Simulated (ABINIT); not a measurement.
**Pt: geometry relaxation (part 2 of 2)**

Pt (Fm-3m, 1 atom in the cell); Kohn-Sham DFT of a periodic cell, PBE, JTH PAW PBE v2.0, no spin polarisation (ABINIT 10.8.3); cutoff 435.38 eV, 12×12×12 k-mesh, fermi-dirac of 0.05 eV. The structure derives from an entry of the Crystallography Open Database.

Geometry of the input (Å; fractional positions):
```
0.0000  1.9609  1.9609
1.9609  0.0000  1.9609
1.9609  1.9609  0.0000
Pt 0.0000  0.0000  0.0000
```

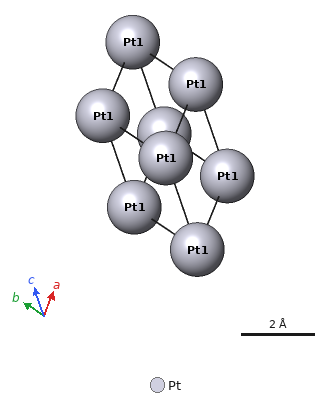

**Figure 1.** The geometry at step 2 of the log (spheres-only view of the cell of the calculation, seen at an oblique angle; atoms are numbered from 1 in the order of the input).

## What the program printed, continued
```
--- !ResultsGS
iteration_state: {dtset: 1, itime: 2, icycle: 1, }
comment   : Summary of ground state results
lattice_vectors:
- [  0.0000000,   3.6347429,   3.6347429, ]
- [  3.6347429,   0.0000000,   3.6347429, ]
- [  3.6347429,   3.6347429,   0.0000000, ]
lattice_lengths: [   5.14030,    5.14030,    5.14030, ]
lattice_angles: [ 60.000,  60.000,  60.000, ] # degrees, (23, 13, 12)
lattice_volume:   9.6039764E+01
convergence: {deltae: -4.401E-11, res2:  1.121E-10, residm:  1.501E-06, diffor: null, }
etotal    :  -2.70168781E+01
entropy   :   0.00000000E+00
fermie    :   3.80707943E-01
cartesian_stress_tensor: # hartree/bohr^3
- [ -1.08770015E-03,   0.00000000E+00,   0.00000000E+00, ]
- [  0.00000000E+00,  -1.08770015E-03,   0.00000000E+00, ]
- [  0.00000000E+00,   0.00000000E+00,  -1.08770015E-03, ]
pressure_GPa:   3.2001E+01
xred      :
- [  0.0000E+00,   0.0000E+00,   0.0000E+00, Pt]
cartesian_forces: # hartree/bohr
- [ -0.00000000E+00,  -0.00000000E+00,  -0.00000000E+00, ]
force_length_stats: {min:   0.00000000E+00, max:   0.00000000E+00, mean:   0.00000000E+00, }
...

 Integrated electronic density in atomic spheres:
 ------------------------------------------------
 Atom  Sphere_radius  Integrated_density
    1        2.51622          8.76341104

---OUTPUT-----------------------------------------------------------------------

 Cartesian coordinates (xcart) [bohr]
  0.00000000000000E+00  0.00000000000000E+00  0.00000000000000E+00
 Reduced coordinates (xred)
  0.00000000000000E+00  0.00000000000000E+00  0.00000000000000E+00
 Cartesian forces (fcart) [Ha/bohr]; max,rms= 0.00000E+00 0.00000E+00 (free atoms)
 -0.00000000000000E+00 -0.00000000000000E+00 -0.00000000000000E+00
 Gradient of E wrt nuclear positions in reduced coordinates (gred)
  0.00000000000000E+00  0.00000000000000E+00  0.00000000000000E+00
 Scale of Primitive Cell (acell) [bohr]
  5.14030269996091E+00  5.14030269996091E+00  5.14030269996091E+00
 Real space primitive translations (rprimd) [bohr]
  0.00000000000000E+00  3.63474289649388E+00  3.63474289649388E+00
  3.63474289649388E+00  0.00000000000000E+00  3.63474289649388E+00
  3.63474289649388E+00  3.63474289649388E+00  0.00000000000000E+00
 Unitary Cell Volume (ucvol) [Bohr^3]=  9.60397641928070E+01
 Angles (23,13,12)= [degrees]
  6.00000000000000E+01  6.00000000000000E+01  6.00000000000000E+01
 Lengths [Bohr]
  5.14030269996091E+00  5.14030269996091E+00  5.14030269996091E+00
 Stress tensor in cartesian coordinates (strten) [Ha/bohr^3]
 -1.08770015187126E-03  0.00000000000000E+00  0.00000000000000E+00
  0.00000000000000E+00 -1.08770015187126E-03  0.00000000000000E+00
  0.00000000000000E+00  0.00000000000000E+00 -1.08770015187129E-03
 Total energy (etotal) [Ha]= -2.70168781216227E+01

 Difference of energy with previous step (new-old):
           Absolute (Ha)= 4.08980E-03
           Relative     = 1.51368E-04

--- Iteration: ( 3/60) Internal Cycle: (1/1)
--------------------------------------------------------------------------------

---SELF-CONSISTENT-FIELD CONVERGENCE--------------------------------------------

--- !BeginCycle
iteration_state: {dtset: 1, itime: 3, icycle: 1, }
solver: {iscf: 17, nstep: 100, nline: 4, wfoptalg: 10, }
tolerances: {tolvrs: 1.00E-09, }
...

     iter   Etot(hartree)      deltaE(h)  residm     nres2
 ETOT  1  -27.017395109119    -2.702E+01 3.709E-05 1.016E-02
 ETOT  2  -27.017420911367    -2.580E-05 5.505E-06 5.054E-04
 ETOT  3  -27.017418790779     2.121E-06 5.702E-07 3.415E-05
 ETOT  4  -27.017418943430    -1.527E-07 7.574E-07 1.249E-05
 ETOT  5  -27.017418931859     1.157E-08 4.878E-07 3.158E-06
 ETOT  6  -27.017418926278     5.581E-09 5.745E-07 5.789E-07
 ETOT  7  -27.017418927572    -1.293E-09 3.012E-07 1.896E-07
 ETOT  8  -27.017418926960     6.114E-10 4.252E-07 4.617E-10

 At SCF step    8       nres2   =  4.62E-10 < tolvrs=  1.00E-09 =>converged.

 Cartesian components of stress tensor (hartree/bohr^3)
  sigma(1 1)= -1.01380523E-03  sigma(3 2)=  0.00000000E+00
  sigma(2 2)= -1.01380523E-03  sigma(3 1)=  0.00000000E+00
  sigma(3 3)= -1.01380523E-03  sigma(2 1)=  0.00000000E+00

--- !ResultsGS
iteration_state: {dtset: 1, itime: 3, icycle: 1, }
comment   : Summary of ground state results
lattice_vectors:
- [  0.0000000,   3.6412260,   3.6412260, ]
- [  3.6412260,   0.0000000,   3.6412260, ]
- [  3.6412260,   3.6412260,   0.0000000, ]
lattice_lengths: [   5.14947,    5.14947,    5.14947, ]
lattice_angles: [ 60.000,  60.000,  60.000, ] # degrees, (23, 13, 12)
lattice_volume:   9.6554584E+01
convergence: {deltae:  6.114E-10, res2:  4.617E-10, residm:  4.252E-07, diffor: null, }
etotal    :  -2.70174189E+01
entropy   :   0.00000000E+00
fermie    :   3.77141070E-01
cartesian_stress_tensor: # hartree/bohr^3
- [ -1.01380523E-03,   0.00000000E+00,   0.00000000E+00, ]
- [  0.00000000E+00,  -1.01380523E-03,   0.00000000E+00, ]
- [  0.00000000E+00,   0.00000000E+00,  -1.01380523E-03, ]
pressure_GPa:   2.9827E+01
xred      :
- [  0.0000E+00,   0.0000E+00,   0.0000E+00, Pt]
cartesian_forces: # hartree/bohr
- [ -0.00000000E+00,  -0.00000000E+00,  -0.00000000E+00, ]
force_length_stats: {min:   0.00000000E+00, max:   0.00000000E+00, mean:   0.00000000E+00, }
...

 Integrated electronic density in atomic spheres:
 ------------------------------------------------
 Atom  Sphere_radius  Integrated_density
    1        2.51622          8.74099931

---OUTPUT-----------------------------------------------------------------------

 Cartesian coordinates (xcart) [bohr]
  0.00000000000000E+00  0.00000000000000E+00  0.00000000000000E+00
 Reduced coordinates (xred)
  0.00000000000000E+00  0.00000000000000E+00  0.00000000000000E+00
 Cartesian forces (fcart) [Ha/bohr]; max,rms= 0.00000E+00 0.00000E+00 (free atoms)
 -0.00000000000000E+00 -0.00000000000000E+00 -0.00000000000000E+00
 Gradient of E wrt nuclear positions in reduced coordinates (gred)
  0.00000000000000E+00  0.00000000000000E+00  0.00000000000000E+00
 Scale of Primitive Cell (acell) [bohr]
  5.14947118491360E+00  5.14947118491360E+00  5.14947118491360E+00
 Real space primitive translations (rprimd) [bohr]
  0.00000000000000E+00  3.64122599437713E+00  3.64122599437713E+00
  3.64122599437713E+00  0.00000000000000E+00  3.64122599437713E+00
  3.64122599437713E+00  3.64122599437713E+00  0.00000000000000E+00
 Unitary Cell Volume (ucvol) [Bohr^3]=  9.65545844411599E+01
 Angles (23,13,12)= [degrees]
  6.00000000000000E+01  6.00000000000000E+01  6.00000000000000E+01
 Lengths [Bohr]
  5.14947118491360E+00  5.14947118491360E+00  5.14947118491360E+00
 Stress tensor in cartesian coordinates (strten) [Ha/bohr^3]
 -1.01380522535826E-03  0.00000000000000E+00  0.00000000000000E+00
  0.00000000000000E+00 -1.01380522535826E-03  0.00000000000000E+00
  0.00000000000000E+00  0.00000000000000E+00 -1.01380522535827E-03
 Total energy (etotal) [Ha]= -2.70174189269603E+01

 Difference of energy with previous step (new-old):
           Absolute (Ha)=-5.40805E-04
           Relative     =-2.00171E-05

--- Iteration: ( 4/60) Internal Cycle: (1/1)
--------------------------------------------------------------------------------

---SELF-CONSISTENT-FIELD CONVERGENCE--------------------------------------------

--- !BeginCycle
iteration_state: {dtset: 1, itime: 4, icycle: 1, }
solver: {iscf: 17, nstep: 100, nline: 4, wfoptalg: 10, }
tolerances: {tolvrs: 1.00E-09, }
...

     iter   Etot(hartree)      deltaE(h)  residm     nres2
 ETOT  1  -27.017376899768    -2.702E+01 4.225E-05 6.434E-05
 ETOT  2  -27.017377063697    -1.639E-07 3.273E-07 3.145E-06
 ETOT  3  -27.017377050520     1.318E-08 1.671E-07 2.201E-07
 ETOT  4  -27.017377051402    -8.816E-10 2.208E-07 7.651E-08
 ETOT  5  -27.017377051337     6.462E-11 1.158E-07 1.941E-08
 ETOT  6  -27.017377051303     3.392E-11 1.498E-07 3.605E-09
 ETOT  7  -27.017377051312    -8.544E-12 8.196E-08 1.073E-09
 ETOT  8  -27.017377051309     3.332E-12 1.039E-07 1.035E-11

 At SCF step    8       nres2   =  1.03E-11 < tolvrs=  1.00E-09 =>converged.

 Cartesian components of stress tensor (hartree/bohr^3)
  sigma(1 1)= -1.01952523E-03  sigma(3 2)=  0.00000000E+00
  sigma(2 2)= -1.01952523E-03  sigma(3 1)=  0.00000000E+00
  sigma(3 3)= -1.01952523E-03  sigma(2 1)=  0.00000000E+00

--- !ResultsGS
iteration_state: {dtset: 1, itime: 4, icycle: 1, }
comment   : Summary of ground state results
lattice_vectors:
- [  0.0000000,   3.6407081,   3.6407081, ]
- [  3.6407081,   0.0000000,   3.6407081, ]
- [  3.6407081,   3.6407081,   0.0000000, ]
lattice_lengths: [   5.14874,    5.14874,    5.14874, ]
lattice_angles: [ 60.000,  60.000,  60.000, ] # degrees, (23, 13, 12)
lattice_volume:   9.6513393E+01
convergence: {deltae:  3.332E-12, res2:  1.035E-11, residm:  1.039E-07, diffor: null, }
etotal    :  -2.70173771E+01
entropy   :   0.00000000E+00
fermie    :   3.77422917E-01
cartesian_stress_tensor: # hartree/bohr^3
- [ -1.01952523E-03,   0.00000000E+00,   0.00000000E+00, ]
- [  0.00000000E+00,  -1.01952523E-03,   0.00000000E+00, ]
- [  0.00000000E+00,   0.00000000E+00,  -1.01952523E-03, ]
pressure_GPa:   2.9995E+01
xred      :
- [  0.0000E+00,   0.0000E+00,   0.0000E+00, Pt]
cartesian_forces: # hartree/bohr
- [ -0.00000000E+00,  -0.00000000E+00,  -0.00000000E+00, ]
force_length_stats: {min:   0.00000000E+00, max:   0.00000000E+00, mean:   0.00000000E+00, }
...

 Integrated electronic density in atomic spheres:
 ------------------------------------------------
 Atom  Sphere_radius  Integrated_density
    1        2.51622          8.74059004

---OUTPUT-----------------------------------------------------------------------

 Cartesian coordinates (xcart) [bohr]
  0.00000000000000E+00  0.00000000000000E+00  0.00000000000000E+00
 Reduced coordinates (xred)
  0.00000000000000E+00  0.00000000000000E+00  0.00000000000000E+00
 Cartesian forces (fcart) [Ha/bohr]; max,rms= 0.00000E+00 0.00000E+00 (free atoms)
 -0.00000000000000E+00 -0.00000000000000E+00 -0.00000000000000E+00
 Gradient of E wrt nuclear positions in reduced coordinates (gred)
  0.00000000000000E+00  0.00000000000000E+00  0.00000000000000E+00
 Scale of Primitive Cell (acell) [bohr]
  5.14873880396694E+00  5.14873880396694E+00  5.14873880396694E+00
 Real space primitive translations (rprimd) [bohr]
  0.00000000000000E+00  3.64070812284334E+00  3.64070812284334E+00
  3.64070812284334E+00  0.00000000000000E+00  3.64070812284334E+00
  3.64070812284334E+00  3.64070812284334E+00  0.00000000000000E+00
 Unitary Cell Volume (ucvol) [Bohr^3]=  9.65133930186656E+01
 Angles (23,13,12)= [degrees]
  6.00000000000000E+01  6.00000000000000E+01  6.00000000000000E+01
 Lengths [Bohr]
  5.14873880396694E+00  5.14873880396694E+00  5.14873880396694E+00
 Stress tensor in cartesian coordinates (strten) [Ha/bohr^3]
 -1.01952522989577E-03  0.00000000000000E+00  0.00000000000000E+00
  0.00000000000000E+00 -1.01952522989577E-03  0.00000000000000E+00
  0.00000000000000E+00  0.00000000000000E+00 -1.01952522989576E-03
 Total energy (etotal) [Ha]= -2.70173770513086E+01

 Difference of energy with previous step (new-old):
           Absolute (Ha)= 4.18757E-05
           Relative     = 1.54995E-06

 At Broyd/MD step   4, gradients are converged :
  max grad (force/stress) = 1.5377E-05 < tolmxf= 5.0000E-05 ha/bohr (free atoms)

================================================================================

 ----iterations are completed or convergence reached----

 Mean square residual over all n,k,spin=   22.045E-11; max=  10.394E-08
 reduced coordinates (array xred) for    1 atoms
       0.000000000000      0.000000000000      0.000000000000
 rms dE/dt=  0.0000E+00; max dE/dt=  0.0000E+00; dE/dt below (all hartree)
    1       0.000000000000      0.000000000000      0.000000000000

 cartesian coordinates (angstrom) at end:
    1      0.00000000000000     0.00000000000000     0.00000000000000

 cartesian forces (hartree/bohr) at end:
    1     -0.00000000000000    -0.00000000000000    -0.00000000000000
 frms,max,avg= 0.0000000E+00 0.0000000E+00   0.000E+00  0.000E+00  0.000E+00 h/b

 cartesian forces (eV/Angstrom) at end:
    1     -0.00000000000000    -0.00000000000000    -0.00000000000000
 frms,max,avg= 0.0000000E+00 0.0000000E+00   0.000E+00  0.000E+00  0.000E+00 e/A
 length scales=  5.148738803967  5.148738803967  5.148738803967 bohr
              =  2.724595238103  2.724595238103  2.724595238103 angstroms
 Fermi (or HOMO) energy (hartree) =   0.37742   Average Vxc (hartree)=  -0.46685
 Eigenvalues (hartree) for nkpt=  72  k points:
 kpt#   1, nband=  9, wtk=  0.00058, kpt=  0.0000  0.0000  0.0000 (reduced coord)
  -0.02175    0.22492    0.22492    0.22492    0.31133    0.31133    0.94020    1.13315
   1.13315
      occupation numbers for kpt#   1
   2.00000    2.00000    2.00000    2.00000    2.00000    2.00000    0.00000    0.00000
   0.00000
 prteigrs : prtvol=0 or 1, do not print more k-points.

--- !EnergyTerms
iteration_state     : {dtset: 1, itime: 4, icycle: 1, }
comment             : Components of total free energy in Hartree
kinetic             :  8.28694782481675E+00
hartree             :  1.88789942920690E+00
xc                  : -2.94075769141615E+00
Ewald energy        : -3.14833125824236E+01
psp_core            :  3.30448292975252E+00
local_psp           : -8.49242506661188E+00
PAW spherical_terms :  2.42033887147257E+00
internal            : -2.70168262852028E+01
'-kT*entropy'       : -5.49140687869468E-04
total_energy        : -2.70173754258907E+01
total_energy_eV     : -7.35180238066588E+02
...

--- !EnergyTermsDC
iteration_state     : {dtset: 1, itime: 4, icycle: 1, }
comment             : '"Double-counting" decomposition of free energy'
band_energy         :  2.31593436298008E+00
Ewald energy        : -3.14833125824236E+01
psp_core            :  3.30448292975252E+00
xc_dc               : -1.40837376607999E+00
PAW spherical_terms :  2.54441145150258E-01
internal            : -2.70168279106207E+01
'-kT*entropy'       : -5.49140687869468E-04
total_energy_dc     : -2.70173770513086E+01
total_energy_dc_eV  : -7.35180282296461E+02
...

--- !EnergyTermsWithPAWCore
iteration_state     : {dtset: 1, itime: 4, icycle: 1, }
comment             : 'Components of total free energy, including PAW core contributions'
Total energy        : -1.84137351156812E+04
Total energy DC     : -1.84137351173066E+04
Total energy (eV)   : -5.01063258463984E+05
Total energy DC (eV): -5.01063258508214E+05
...

 Cartesian components of stress tensor (hartree/bohr^3)
  sigma(1 1)= -1.01952523E-03  sigma(3 2)=  0.00000000E+00
  sigma(2 2)= -1.01952523E-03  sigma(3 1)=  0.00000000E+00
  sigma(3 3)= -1.01952523E-03  sigma(2 1)=  0.00000000E+00

-Cartesian components of stress tensor (GPa)         [Pressure=  2.9995E+01 GPa]
- sigma(1 1)= -2.99954679E+01  sigma(3 2)=  0.00000000E+00
- sigma(2 2)= -2.99954679E+01  sigma(3 1)=  0.00000000E+00
- sigma(3 3)= -2.99954679E+01  sigma(2 1)=  0.00000000E+00

== END DATASET(S) ==============================================================
================================================================================

 -outvars: echo values of variables after computation  --------
            acell      5.1487388040E+00  5.1487388040E+00  5.1487388040E+00 Bohr
           etotal     -2.7017377051E+01
            fcart     -0.0000000000E+00 -0.0000000000E+00 -0.0000000000E+00
            rprim      0.0000000000E+00  7.0710678119E-01  7.0710678119E-01
                       7.0710678119E-01  0.0000000000E+00  7.0710678119E-01
                       7.0710678119E-01  7.0710678119E-01  0.0000000000E+00
           strten     -1.0195252299E-03 -1.0195252299E-03 -1.0195252299E-03
                       0.0000000000E+00  0.0000000000E+00  0.0000000000E+00
 Calculation completed.
```

## Trajectory as extended XYZ (Å, eV, eV/Å), 4 frames, from step=0 to step=3
```
1
Lattice="0.0000 1.9609 1.9609 1.9609 0.0000 1.9609 1.9609 1.9609 0.0000" Properties=species:S:1:pos:R:3:forces:R:3 step=0 energy=-735.27800
Pt    0.0000    0.0000    0.0000    0.0000   0.0000   0.0000
1
Lattice="0.0000 1.9234 1.9234 1.9234 0.0000 1.9234 1.9234 1.9234 0.0000" Properties=species:S:1:pos:R:3:forces:R:3 step=1 energy=-735.16671
Pt    0.0000    0.0000    0.0000    0.0000   0.0000   0.0000
1
Lattice="0.0000 1.9269 1.9269 1.9269 0.0000 1.9269 1.9269 1.9269 0.0000" Properties=species:S:1:pos:R:3:forces:R:3 step=2 energy=-735.18142
Pt    0.0000    0.0000    0.0000    0.0000   0.0000   0.0000
1
Lattice="0.0000 1.9266 1.9266 1.9266 0.0000 1.9266 1.9266 1.9266 0.0000" Properties=species:S:1:pos:R:3:forces:R:3 step=3 energy=-735.18028
Pt    0.0000    0.0000    0.0000    0.0000   0.0000   0.0000
```

## Summary

```csv
quantity,value
outcome,converged
space group (tolerance 0.01 Å),Fm-3m (225)
electrons treated,10
free energy,−735.1803 eV
Fermi energy,10.270 eV
gap on the k-point mesh,none (metallic)
pressure,30.00 GPa
final volume,14.30 Å³
largest force (length of the vector) at the end,under 0.001 eV/Å
final cell,"a = 2.725 Å, b = 2.725 Å, c = 2.725 Å, α = 60.00°, β = 60.00°, γ = 60.00°"
```

## Notes

Spin–orbit coupling is left out, which matters for Pt. The cell is under a pressure of 30 GPa at this level, so it is not at its volume of zero pressure.

Hardware: one thread of Arm Neoverse N1. The host was shared with other jobs.
